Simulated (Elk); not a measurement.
**Run report: InTe, density-of-states calculation (part 1 of 2)**

InTe (Pm-3m, 4 atoms in the cell), computed with DFT, LDA (Perdew-Wang), all-electron APW+lo, core hole, Dirac cores, scalar-relativistic bands, no spin polarisation (Elk 11.2.3 (patched build)).

The structure derives from an entry of the Crystallography Open Database. It belongs to a series of runs on one base structure; here: hole of 1 electron in 3p3/2 of atom 1 (In).

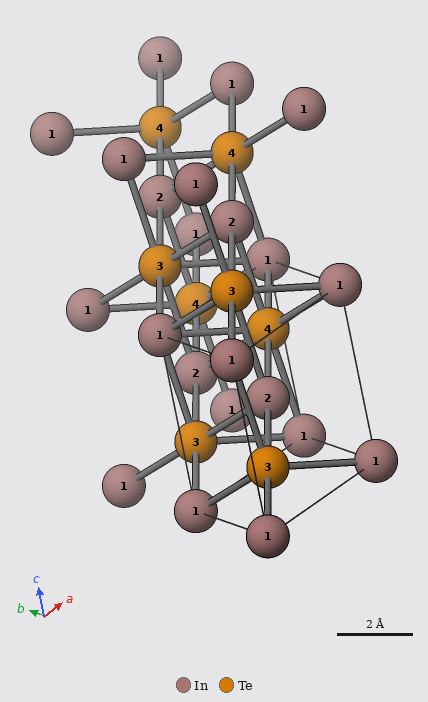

Figure 1. The input geometry (ball-and-stick view of the cell of the calculation, repeated 1 × 2 × 2, seen slightly off an axis; atoms are numbered from 1 in the order of the input).

The input (elk.in)
```
tasks
  0
  10

xctype
  3

rgkmax
  7.0

gmaxvr
  12.0

lmaxapw
  8

lmaxo
  6

lmaxi
  3

nrmtscf
  1.5

nempty
  10

epspot
  1e-06

epsengy
  1e-05

maxscl
  120

lradstp
  4

swidth
  0.003

sppath
  './'

avec
  0.00000000000 6.82191130990 6.82191130990
  6.82191130990 0.00000000000 6.82191130990
  6.82191130990 6.82191130990 0.00000000000

atoms
  3
  'In_h1.in'
  1
  0.000000000000 0.000000000000 0.000000000000   0.000 0.000 0.000
  'In.in'
  1
  0.500000000000 0.500000000000 0.500000000000   0.000 0.000 0.000
  'Te.in'
  2
  0.250000000000 0.250000000000 0.250000000000   0.000 0.000 0.000
  0.750000000000 0.750000000000 0.750000000000   0.000 0.000 0.000

ngridk
  6 6 6

wplot
  150 100 1
  -0.45 0.75
```

Command:
```bash
OMP_NUM_THREADS=1 elk
```

Standard output
```
┌─────────────────────────────────┐
│ Elk code version 11.2.3 started │
└─────────────────────────────────┘

┌──────────────────┐
│ Current task : 0 │
└──────────────────┘

Warning(gndstate): core states of species 3 leak from the muffin-tin :   0.1348257770E-03

┌───────────────────┐
│ Current task : 10 │
└───────────────────┘

Info(writedos):
 Total density of states written to TDOS.OUT

 Partial density of states written to PDOS_Sss_Aaaaa.OUT
 for all species and atoms

 Spin-quantisation axis :    0.000000000       0.000000000       1.000000000

 Eigenvalues of a random matrix symmetrised with the site
 symmetries in the Yₗₘ basis written to ELMIREP.OUT for all
 species and atoms. Degenerate eigenvalues correspond to
 irreducible representations of each site symmetry group

 Interstitial density of states written to IDOS.OUT

 Fermi energy is at zero in plots

 DOS units are states/Hartree/unit cell

┌──────────────────┐
│ Elk code stopped │
└──────────────────┘
```

INFO.OUT (set-up, first and last loops)
```
┌─────────────────────────┐
│ Elk code version 11.2.3 │
└─────────────────────────┘

All units are atomic (Hartree, Bohr, etc.)

┌─────────────────────────────────────────────────┐
│ Ground-state run starting from atomic densities │
└─────────────────────────────────────────────────┘

Lattice vectors :
   0.000000000       6.821911310       6.821911310
   6.821911310       0.000000000       6.821911310
   6.821911310       6.821911310       0.000000000

Reciprocal lattice vectors :
 -0.4605150244      0.4605150244      0.4605150244
  0.4605150244     -0.4605150244      0.4605150244
  0.4605150244      0.4605150244     -0.4605150244

Unit cell volume      :    634.9626832
Brillouin zone volume :   0.3906532148

Muffin-tin inner radius fraction :   0.1000000000E-01

Nuclei treated as point charges

Species : 1 (In_h1)
 parameters loaded from : In_h1.in
 name : indium
 nuclear charge    :   -49.00000000
 electronic charge :    49.00000000
 atomic mass :    209300.4102
 muffin-tin radius :    2.800000000
 number of radial points in muffin-tin :    897
 inner part over the whole radius :   0.9642549510E-02
 number on inner part of muffin-tin    :    645
 approximate nuclear radius :   0.8768807633E-04
 number of mesh points to nuclear radius :    334
 atomic positions (lattice), magnetic fields (Cartesian) :
  1 :   0.00000000  0.00000000  0.00000000    0.00000000  0.00000000  0.00000000

Species : 2 (In)
 parameters loaded from : In.in
 name : indium
 nuclear charge    :   -49.00000000
 electronic charge :    49.00000000
 atomic mass :    209300.4102
 muffin-tin radius :    2.800000000
 number of radial points in muffin-tin :    897
 inner part over the whole radius :   0.9642549510E-02
 number on inner part of muffin-tin    :    645
 approximate nuclear radius :   0.8768807633E-04
 number of mesh points to nuclear radius :    334
 atomic positions (lattice), magnetic fields (Cartesian) :
  1 :   0.50000000  0.50000000  0.50000000    0.00000000  0.00000000  0.00000000

Species : 3 (Te)
 parameters loaded from : Te.in
 name : tellurium
 nuclear charge    :   -52.00000000
 electronic charge :    52.00000000
 atomic mass :    232600.5708
 muffin-tin radius :    2.800000000
 number of radial points in muffin-tin :    897
 inner part over the whole radius :   0.9562309802E-02
 number on inner part of muffin-tin    :    645
 approximate nuclear radius :   0.8944870508E-04
 number of mesh points to nuclear radius :    336
 atomic positions (lattice), magnetic fields (Cartesian) :
  1 :   0.25000000  0.25000000  0.25000000    0.00000000  0.00000000  0.00000000
  2 :  -0.25000000 -0.25000000 -0.25000000    0.00000000  0.00000000  0.00000000

Total number of atoms per unit cell :    4
Total muffin-tin volume :    367.8092903
 ratio of muffin-tin to unit cell volume :   0.5792612701

Spin treatment :
 spin-unpolarised

Number of Bravais lattice symmetries :   48
Number of crystal symmetries         :   48
Crystal has inversion symmetry
Real symmetric eigensolver will be used

k-point grid :      6     6     6
k-point offset :    0.000000000       0.000000000       0.000000000
k-point set is reduced with full crystal symmetry group
Total number of k-points :       16

Muffin-tin radius times maximum |G+k| :    7.000000000
 using average radius
Maximum |G+k| for APW functions       :    2.500000000
Maximum (1/2)|G+k|²                   :    3.125000000
Maximum |G| for potential and density :    12.00000000
Constant for pseudocharge density :    8
 order of it for each species :   15  15  15
 order of it for pair densities of each species (exact exchange by exxq0 0: 15) :   10  10  10
Radial integration step length :    4

G-vector grid sizes :     40    40    40
Number of G-vectors :    18499

Maximum angular momentum used for
 APW functions            :    8
 outer part of muffin-tin :    6
 inner part of muffin-tin :    3

Total nuclear charge    :   -202.0000000
Total core charge       :    131.0000000
Total valence charge    :    71.00000000
Total excess charge     :    0.000000000
Total electronic charge :    202.0000000

Effective Wigner radius, rₛ :   0.9087325295

Number of empty states         :     40
Total number of valence states :     76
Total number of core states    :    132

Third-order local-orbitals added for an l without core states : T
Total number of local-orbitals :     64

Exchange-correlation functional :      3     0     0
 Perdew-Wang/Ceperley-Alder, Phys. Rev. B 45, 13244 (1992)
 gradient requirement :    0
 local density approximation (LDA)

Smearing type :    3
 Fermi-Dirac
Smearing width :   0.3000000000E-02
Effective electronic temperature (K) :    947.3250744

Mixing type :    3
 Broyden mixing, J. Phys. A: Math. Gen. 17, L317 (1984)

Kohn-Sham potential initialised from atomic data

┌──────────────────────────────┐
│ Self-consistent loop started │
└──────────────────────────────┘

┌─────────────────┐
│ Loop number : 1 │
└─────────────────┘

Energies :
 Fermi                       :     0.14149233229315
 sum of occupied eigenvalues :     -15356.311440825
 electron kinetic            :      26679.335166569
 core electron kinetic       :      25898.250228110
 Coulomb                     :     -51346.419793215
 Coulomb potential           :     -41152.786062632
 nuclear-nuclear             :     -2722.2677773080
 electron-nuclear            :     -56159.419559786
 Hartree                     :      7535.2675438792
 Madelung                    :     -30770.026761899
 xc potential                :     -882.86054476148
 exchange                    :     -629.57453786305
 correlation                 :     -19.349310423156
 electron entropic           :    -0.11541329230221E-02
 total energy                :     -25316.009629065

Charges :
 core                        :    131.0000000
 valence                     :    71.00000000
 interstitial                :    5.386286928
 muffin-tins (core leakage)
  species : 1 (In_h1)
   atom 1                    :    47.44090496     (  0.2620594196E-04)
  species : 2 (In)
   atom 1                    :    47.71956554     (  0.4365891234E-04)
  species : 3 (Te)
   atom 1                    :    50.72662129     (  0.1381426495E-03)
   atom 2                    :    50.72662129     (  0.1381426495E-03)
 total in muffin-tins        :    196.6137131
 total calculated charge     :    201.9998156
 total charge                :    202.0000000
 error                       :   0.1844210473E-03

┌─────────────────┐
│ Loop number : 2 │
└─────────────────┘

Energies :
 Fermi                       :     0.14288397321819
 sum of occupied eigenvalues :     -15356.106557067
 electron kinetic            :      26679.246858975
 core electron kinetic       :      25898.160960100
 Coulomb                     :     -51346.494022104
 Coulomb potential           :     -41152.771426115
 nuclear-nuclear             :     -2722.2677773080
 electron-nuclear            :     -56159.577845925
 Hartree                     :      7535.3516011286
 Madelung                    :     -30770.108309047
 xc potential                :     -882.58198992699
 exchange                    :     -629.57787825727
 correlation                 :     -19.349378112957
 electron entropic           :    -0.11612476695131E-02
 total energy                :     -25316.175580748

Charges :
 core                        :    131.0000000
 valence                     :    71.00000000
 interstitial                :    5.386668110
 muffin-tins (core leakage)
  species : 1 (In_h1)
   atom 1                    :    47.44291258     (  0.2618574766E-04)
  species : 2 (In)
   atom 1                    :    47.72142690     (  0.4362221606E-04)
  species : 3 (Te)
   atom 1                    :    50.72449621     (  0.1381211354E-03)
   atom 2                    :    50.72449621     (  0.1381211354E-03)
 total in muffin-tins        :    196.6133319
 total calculated charge     :    201.9998159
 total charge                :    202.0000000
 error                       :   0.1840745315E-03

RMS change in Kohn-Sham potential (target) :   0.7792830024E-01 (  0.1000000000E-05)
Absolute change in total energy (target)   :   0.1659516827     (  0.1000000000E-04)

[... loops left out ...]

┌──────────────────┐
│ Loop number : 17 │
└──────────────────┘

Energies :
 Fermi                       :     0.29822490018867
 sum of occupied eigenvalues :     -15328.646273728
 electron kinetic            :      26684.082219065
 core electron kinetic       :      25899.681661420
 Coulomb                     :     -51350.004882811
 Coulomb potential           :     -41151.924263614
 nuclear-nuclear             :     -2722.2677773080
 electron-nuclear            :     -56167.235682699
 Hartree                     :      7539.4985771954
 Madelung                    :     -30774.042751004
 xc potential                :     -860.80422917863
 exchange                    :     -629.73950498631
 correlation                 :     -19.352950868761
 electron entropic           :    -0.14744165812244E-02
 total energy                :     -25315.016594018
```

Run time: the Elk run behind this (4 atoms in its input) needed 32 s of wall time on one thread of Arm Neoverse V1. The host was shared with other jobs, which can slow a run.
